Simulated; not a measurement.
```yaml
crystal:
  lattice:
    - [5.58600, 3.22508, 0.00000]
    - [1.86200, -3.22508, 0.00000]
    - [-1.39650, -0.80627, -10.12400]
  atoms:
    - { symbol: Pt, position: [0.93750, 0.50000, 0.25000] }
    - { symbol: Pt, position: [0.43750, 0.00000, 0.25000] }
    - { symbol: Pt, position: [0.56250, 0.00000, 0.75000] }
    - { symbol: Pt, position: [0.06250, 0.50000, 0.75000] }
    - { symbol: Se, position: [0.57292, 0.50000, 0.12500] }
    - { symbol: Se, position: [0.07292, 0.00000, 0.12500] }
    - { symbol: Se, position: [0.69792, 0.50000, 0.62500] }
    - { symbol: Se, position: [0.19792, 0.00000, 0.62500] }
    - { symbol: Se, position: [0.92708, 0.00000, 0.87500] }
    - { symbol: Se, position: [0.42708, 0.50000, 0.87500] }
    - { symbol: Se, position: [0.80208, 0.00000, 0.37500] }
    - { symbol: Se, position: [0.30208, 0.50000, 0.37500] }
```

Space group C2/m; not relaxed (largest force 0.7 eV/Å); computed pressure about 7 GPa in this cell.

These are results of DFT PBE+D3(BJ), scalar-relativistic, plane waves, PAW, not measurements.

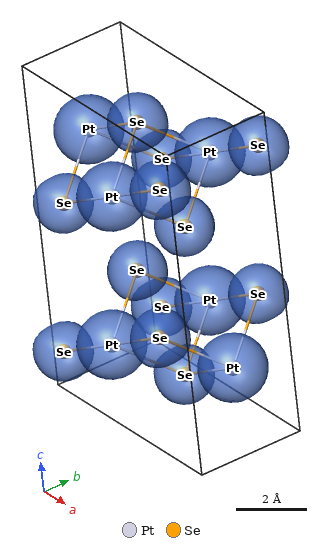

PtSe2. Isosurface of the valence charge density (pseudo) at 0.8 e/Å³ (blue), seen at an oblique angle. Sticks mark near contacts.

In a PAW calculation such maps are meaningful between the atoms, not at the nuclei.

Question: Which contacts does the surface bridge?

Answer: At this value the density breaks into separate islands; it holds about 75 % of the electrons treated as valence (semicore included). It bridges none of the near contacts. It is pinched off along the sampled Pt–Se (2.49 Å) and Se–Se (2.59 Å) contacts. On the grid the lowest density along these lines, outside the cores, is 0.59 e/Å³ (Pt–Se, 2.49 Å) and 0.43 e/Å³ (Se–Se, 2.59 Å).

Question: Metal or insulator at this level of theory?

Answer: It has no gap at the Fermi level in this calculation; for some compounds with open d or f shells that is a failure of the functional, or of the magnetic order tried, and not a property.

Cost: the PBE+D3(BJ) single point behind this (6 atoms in its input) took 38 s (wall time) on 2 threads of Intel Xeon Platinum 8488C (Sapphire Rapids), with a peak memory of 1.4 GiB. Command: `dft run input.yaml --threads 2 --pin off --max-ram 5120MiB --backend cpu --events-out ev --progress --plain --runs-dir out`. The host was shared, so the time is rough. The program was a development build.
